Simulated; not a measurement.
```xyz
3
Lattice="2.8211 0.0000 0.0000 -1.4106 2.4432 0.0000 0.0000 0.0000 5.3510" Properties=species:S:1:pos:R:3 pbc="T T T"
Ni    0.0000    0.0000    2.6755
O     1.4106    0.8144    3.6175
O     0.0000    1.6288    1.7335
```

Space group P-3m1; a structure taken from a database or generated by program, which may or may not match a known phase; computed without spin polarisation.

All numbers below come from DFT PBE, scalar-relativistic, plane waves, PAW.

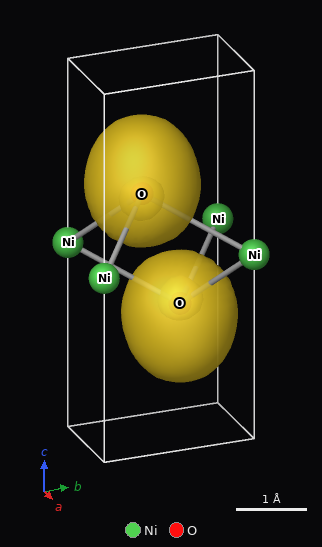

NiO2. Isosurface of the ELF at 0.65 (yellow), seen slightly off an axis. Only the valence region is drawn (cores and ρ < 0.01 e/Å³ removed). Sticks mark near contacts.

Core electrons are frozen (PAW), and the valence fields are smoothed inside the atomic spheres.

Describe the localisation domains.

The ELF exceeds this value in two regions wrapped around O (the valence shell of each), counted in one cell of 3 atoms. Any copies at cell faces, edges or corners count once. Profiles from the grid: Ni–O (1.88 Å): the ELF peaks at about 0.85 in the valence shell of O, 0.6 Å from its nucleus, and is about 0.30 at the midpoint: no shared electron pair shows on this line.

Run time: the PBE cell relaxation behind this (3 atoms in its input) took 1.9 min of wall time on one thread of Arm Neoverse V2, with a peak memory of 0.34 GiB. Launch command: `dft run input.yaml --threads 1 --pin off --max-ram 2560MiB --backend cpu --events-out ev --progress --plain --runs-dir out`. The host was shared, so the time is rough. The program was a development build.
